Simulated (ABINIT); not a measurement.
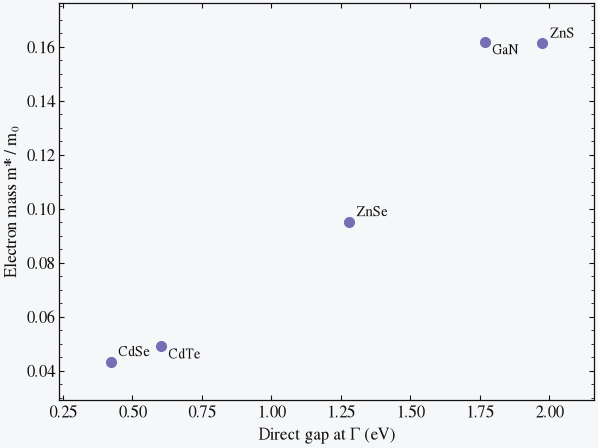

Electron mass at the conduction-band bottom at Γ (harmonic mean of the principal masses, from density-functional perturbation theory in ABINIT) against the direct gap on the same cell, functional and potentials, for zincblende compounds. No spin polarisation, no spin-orbit coupling; potentials: PseudoDojo NC SR LDA v0.4.1 standard, PseudoDojo NC SR PBEsol v0.4.1 standard and SPMS NC PBE v1.0.

How does the electron mass follow the gap?

Answer. The two-band k·p rule m0/m* = 1 + Ep/Eg turns each pair into an energy Ep: CdSe 9.3, CdTe 11.7, ZnSe 12.2, GaN 9.2 and ZnS 10.3 eV, with a median of 10.3 eV. Ep varies from compound to compound, so the gap fixes the mass only roughly.

| compound | functional | a (Å) | gap at Γ (eV) | m*/m0 |
| --- | --- | --- | --- | --- |
| CdSe | PBEsol | 6.141 | 0.423 | 0.043 |
| CdTe | LDA | 6.410 | 0.604 | 0.049 |
| ZnSe | PBE | 5.668 | 1.279 | 0.095 |
| GaN | LDA | 4.507 | 1.769 | 0.162 |
| ZnS | PBEsol | 5.404 | 1.975 | 0.161 |

This Ep is only what the two-band rule gives at this level of theory; tabulated Kane energies are larger. An understated gap makes such a mass too light. Spin-orbit coupling is left out, which matters for Te and Se. The usual form of CdSe is wurtzite, though both occur. The usual form of GaN is wurtzite.

Timing: 10 timed runs behind this (inputs of 2 atoms) needed 16 s to 4.4 min of wall time each (median 38 s), on 1 to 4 threads or MPI ranks of various Arm Neoverse and Intel Xeon processors. Among them: LDA single point (2 runs), 16 to 20 s each; PBEsol single point (2 runs), 30 to 51 s each. Launch command of the longest: `abinit run.abi > log 2>&1`. This isn't a like-for-like benchmark. The hosts were shared with other jobs.
